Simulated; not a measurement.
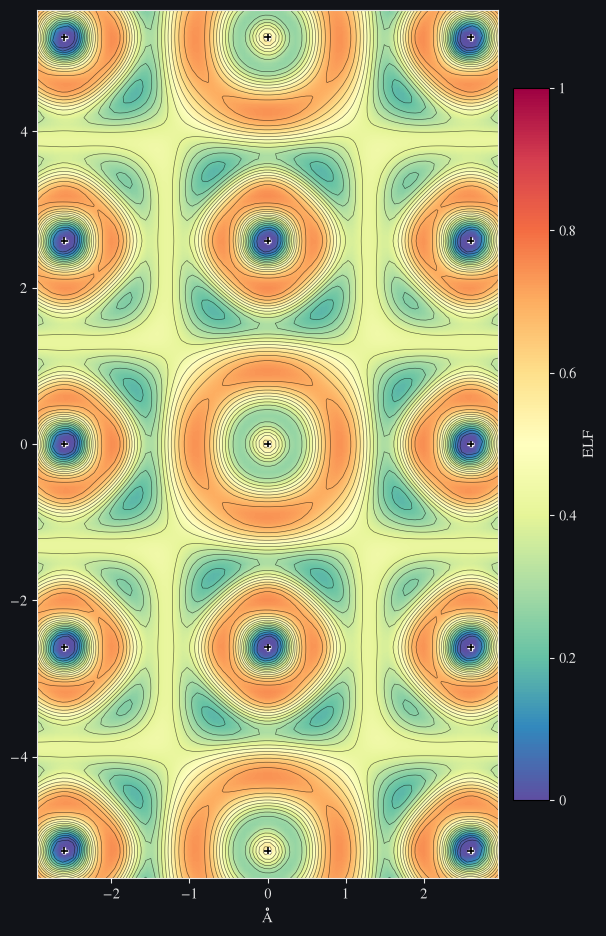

The electron localisation function on a plane through atoms (crosses mark nuclei in the plane).

Computed with an electronic-structure code, DFT PBE, scalar-relativistic, plane waves, PAW.

Candidates:
A. SiW$_{3}$, a = 5.21 Å, b = 5.21 Å, c = 5.21 Å, α = 90.00°, β = 90.00°, γ = 90.00°. Space group Im-3m; a cell that goes back to a database of computed crystals (as listed there, or changed since), not necessarily the ambient phase.
B. ZrS$_{2}$, a = 3.69 Å, b = 3.69 Å, c = 6.76 Å, α = 90.00°, β = 90.00°, γ = 120.00°. Space group P-3m1; a cell that goes back to a database of computed crystals (as listed there, or changed since), not necessarily the ambient phase.
C. SiO$_{2}$, a = 5.08 Å, b = 5.08 Å, c = 7.10 Å, α = 90.00°, β = 90.00°, γ = 90.00°. Space group P4₁2₁2.

Q: Which system is this?

A: Candidate A: SiW$_{3}$ on the (001) plane of the conventional cell, which holds Si and W. Si–W (2.60 Å): the ELF peaks at about 0.75 in the valence shell of Si, 0.9 Å from its nucleus, and is about 0.45 at the midpoint. W–W (2.60 Å): the ELF is about 0.40 at the midpoint.

Wall times: PBE cell relaxation (2 runs, 3 to 4 atoms), 1.4 to 16 s each on 2 to 4 threads; PBE single point (12 atoms), 39 s on 4 threads. They ran on various AMD EPYC and Intel Xeon processors. The times give a sense of scale, and aren't a controlled comparison. The hosts were shared with other jobs. The program was a development build.
